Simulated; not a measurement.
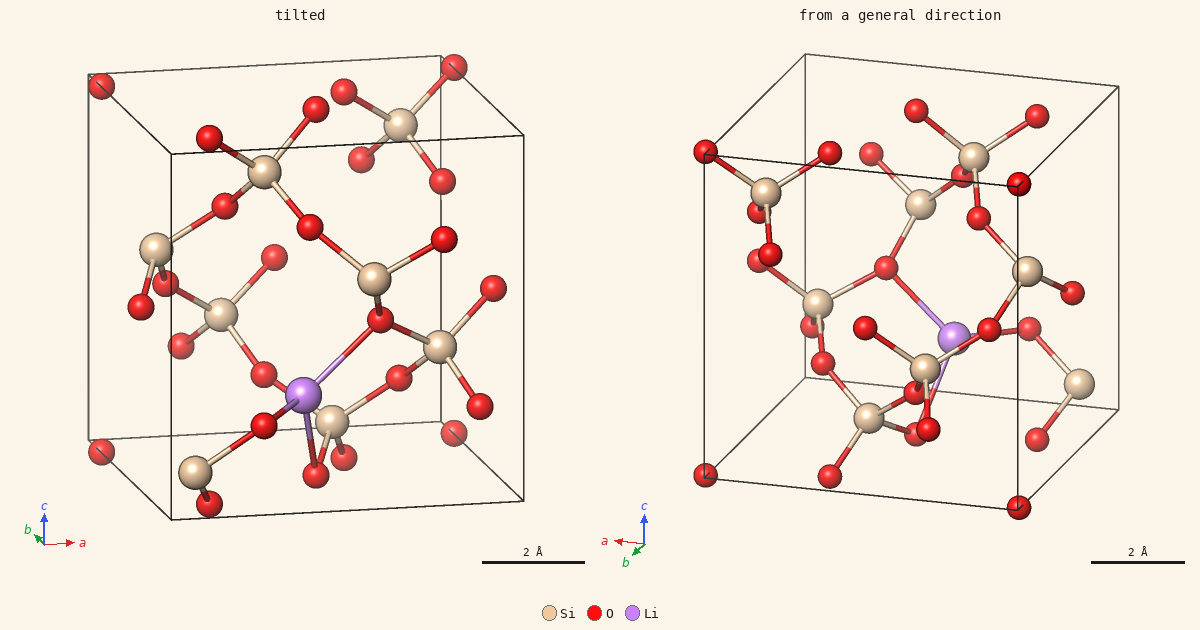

Crystal structure, ball-and-stick style, seen slightly off an axis and from a general direction. The parallelepiped is the supercell. The host is SiO2, in a cell of 24 sites, and the cell is neutral.

Which defect is modelled here, and what are its neighbours?

Answer. An interstitial lithium atom. It is bonded to three O at about 2.0 to 2.2 Å.

Run with an electronic-structure code, DFT PBE, scalar-relativistic, plane waves, PAW and these settings: a plane-wave cutoff of 420 eV, a 2×2×2 sampling of the Brillouin zone, Gaussian smearing of 0.02 eV, collinear spins.

Does the defective cell carry a moment?

Answer. Yes, 1.0 μB in the cell.

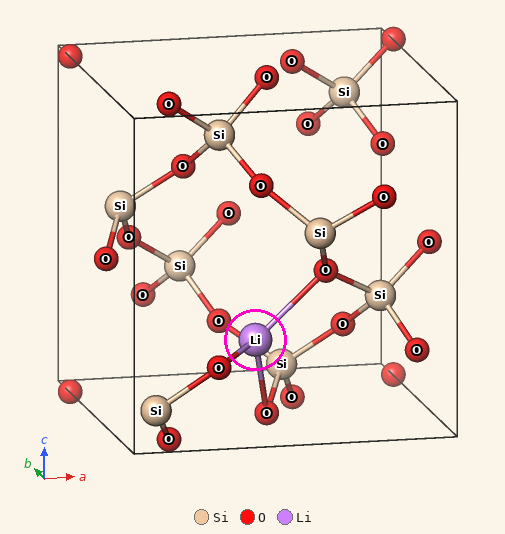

The same cell with a ring at the defect's site.

The atoms were relaxed in the host's cell with DFT PBE, scalar-relativistic, plane waves, PAW.

Run time: the PBE relaxation behind this (25 atoms in its input) took 79 s (wall time) on 8 threads of Arm Neoverse V1, with a peak memory of 1.4 GiB. The machine was shared, so the time is rough. The program was a development build.
